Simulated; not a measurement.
## A point defect in AlGaN2: an electron-density study

Supercell: a = 7.46 Å, b = 7.46 Å, c = 10.72 Å, α = 108.95°, β = 108.95°, γ = 93.81°.

Theory: DFT PBE, scalar-relativistic, plane waves, PAW.

Core electrons are frozen (PAW), so the maps are meaningful between the atoms, not at the nuclei.

### 1. The defect

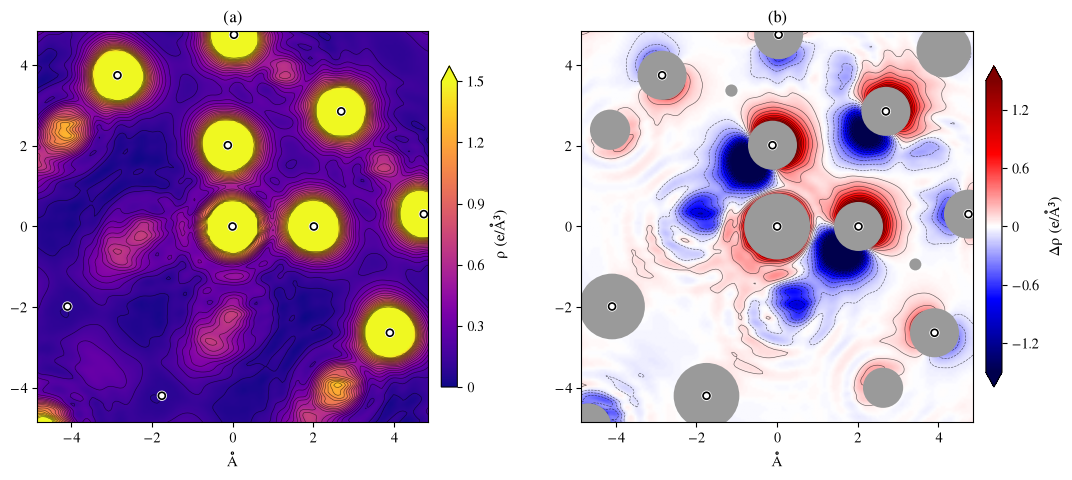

A point defect in AlGaN2, in a 48-site supercell (relaxed): (a) valence pseudo-density and (b) its difference from the perfect crystal, on a plane through the defect site (centre) and two of its neighbours; periodic copies of the defect may show near the edges. Circles mark nuclei; grey discs cover the cores in (b).

Host space group P3m1; k mesh 2×2×2, Gaussian smearing of 0.05 eV; spin-polarised. The host cell comes from a database of computed structures, not from a measurement. Periodic copies of the defect are only 7.5 Å apart, so its states may overlap. The defect started at one place with small seeded moments; other sites and spin states weren't tried.

**Which defect is it: interstitial H, a nitrogen vacancy or interstitial Ga?**

Interstitial Ga: the cell holds an extra atom off the host sites. Counted by group (filled d shells left out), the cell holds 3 valence electrons more than the perfect one.

### 2. States near the Fermi level

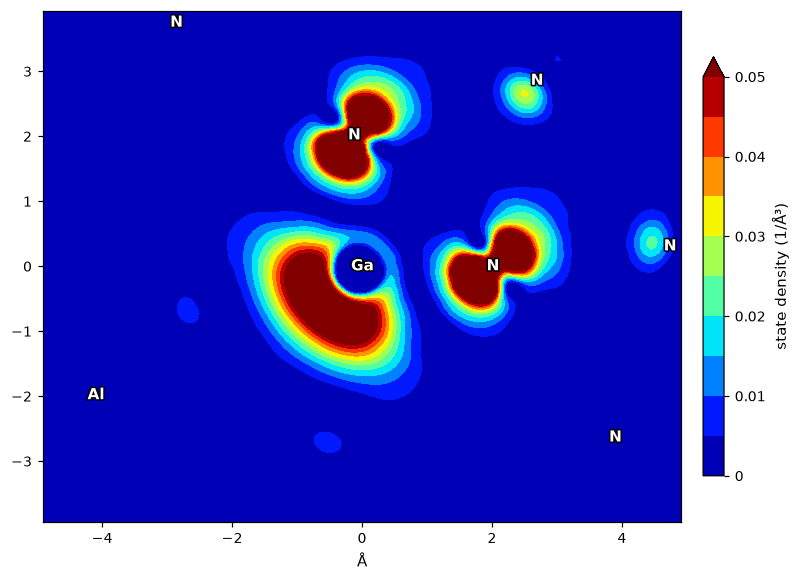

Interstitial Ga in AlGaN2 (48-site supercell, relaxed). Density of the Kohn–Sham states between −2.16 and −1.41 eV from the Fermi level, scaled to one electron: a map on a plane through the defect site (centre) and two of its neighbours; periodic copies of the defect may show near the edges.

**Describe this state.**

The summed density of these states is localised: about 80 % of it stands above the even share that like atoms far from the site hold, and about 75 % lies on the eleven atoms within 2.9 Å of the site, out of 49. The largest shares are on one N atom 2.8 Å from the site (20 %), the Ga atom at the site (20 %), two N atoms 2.0 Å from the site (20 % together) and one N atom 2.2 Å from the site (under 10 %).
- Shares are sums over atomic cells sized by the Bader volumes.
- Projected on a minimal set of atomic orbitals, a measure other than the cells, its character is N 2p (60 %), Ga 4p (20 %) and Ga 4s (10 %).
- The window holds 2 spin-orbitals, filled.
- The perfect supercell's gap on this k mesh is 2.9 eV (semilocal functionals narrow gaps, and a coarse mesh can miss the band edges).

### 3. Changing the charge

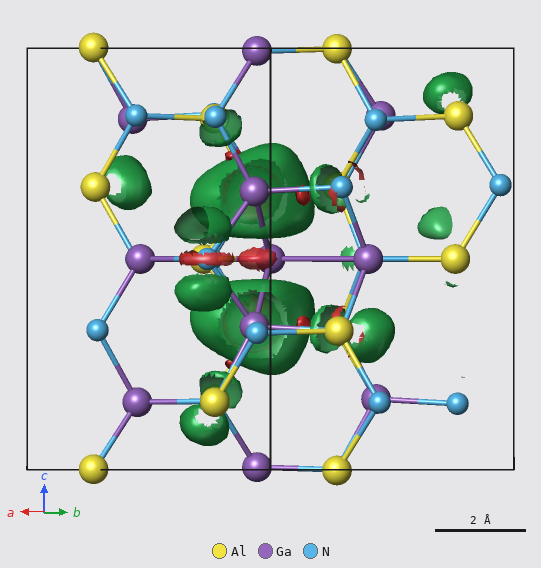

Interstitial Ga in AlGaN2 (48-site supercell, charge +1 at the neutral defect's positions). Change of density from the neutral defect, for each electron removed, positive where density is lost: green surfaces at +0.008 and red ones at −0.008 1/Å³, in the supercell (defect at the centre) seen along [110] (the regions close to the nuclei are left out). Cores are masked to 0.8 Å (Al), 0.8 Å (Ga) and 0.6 Å (N).

Host space group P3m1; k mesh 2×2×2, Gaussian smearing of 0.05 eV; spin-polarised; the charge is compensated by a uniform background, with no correction for the cell's size. The Ga atom has relaxed 0.6 Å away from where it was put; distances are from its end position. The host cell comes from a database of computed structures, not from a measurement. Periodic copies of the defect are only 7.5 Å apart, so its states may overlap. The defect started at one place with small seeded moments; other sites and spin states weren't tried.

**Where does the charge come from or go?**

The map is the change of the whole density, so it holds the host's screening as well as the carrier: about 30 % of it stands above the even share that like atoms far from the site hold, and about 40 % lies on the eleven atoms within 2.9 Å of the site, out of 49. The largest shares are on two Ga atoms 2.4 Å from the site (15 % together) and two N atoms 2.0 Å from the site (10 % together).
Shares are sums over atomic cells sized by the Bader volumes.
The moment goes from 0.5 to 0.0 μB; a value that isn't whole means levels partly filled under the smearing.
The neutral cell has no gap at its Fermi level: its highest electrons sit in a partly filled band, so moments needn't be whole; PBE's narrow gaps, its spreading of carriers and the small cell can add to this.

Run times: 4.1 min (neutral defect), 12 s (perfect supercell), 2.4 min (state densities) and 3.8 min (charged defect), on 4 threads of Arm Neoverse V1, on a shared host.
